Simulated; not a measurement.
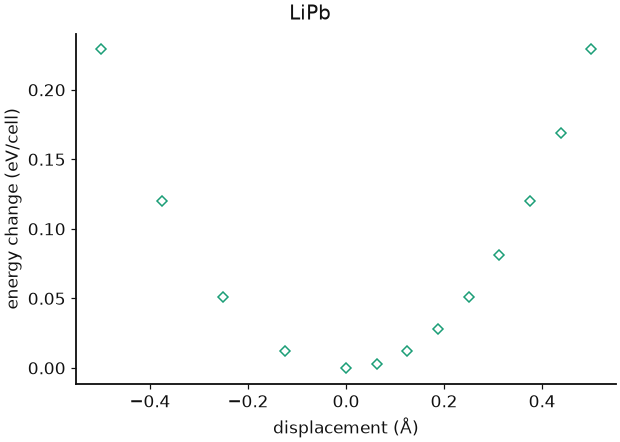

The plot gives the computed energy change against displacement for LiPb, space group R-3m (No. 166).

Structure:
```xyz
2
Lattice="2.4935 1.4396 2.0627 -2.4935 1.4396 2.0627 0.0000 -2.8792 2.0627" Properties=species:S:1:pos:R:3 pbc="T T T"
Li    0.0000    0.0000    3.0940
Pb    0.0000    0.0000    0.0000
```

Method: all atoms of one element of a crystal moved along a line, all else fixed, by plane-wave density functional theory with PAW datasets, free energies less that of the undisturbed cell; scalar-relativistic. Level: PBEsol, no spin polarisation.

- wave cutoff: 420 eV
- k mesh: 12×12×12
- occupations: Gaussian
- smearing width: 0.15 eV
- k shift: (0, 0, 0) (mesh steps)
- start: as given
- moved element: Pb
- direction: (0, −0.9414, −0.3372) (Cartesian unit vector)

The points at displacement −0.375, −0.125, 0.25 and 0.5 follow from computed ones by symmetry.

### Is the starting structure at a minimum along this coordinate?

Yes: the energy rises on both sides of the starting structure, which is therefore a minimum along this path.

### What does the calculation give for the harmonic force constant k (E = k x²/2 near the start)?

1.57 eV/Å².

Note: reference crystal is not relaxed.

The computed values:

```tsv
displacement (Å)	energy change (eV/cell)
-0.5000	0.2290
-0.3750	0.1203
-0.2500	0.0509
-0.1250	0.0124
0.0000	0.0000
0.0625	0.0031
0.1250	0.0124
0.1875	0.0281
0.2500	0.0509
0.3125	0.0813
0.3750	0.1203
0.4375	0.1691
0.5000	0.2290
```

Timing: 9 of the runs behind this (PBEsol single point; inputs of 2 atoms) needed 6.1 to 40 s of wall time each (median 28 s), on one thread of Arm Neoverse V1. Launch command: `dft run input.yaml --threads 1 --pin off --max-ram 2560MiB --backend cpu --events-out ev --progress --plain --runs-dir out`. The hosts were shared with other jobs. The program was a development build.
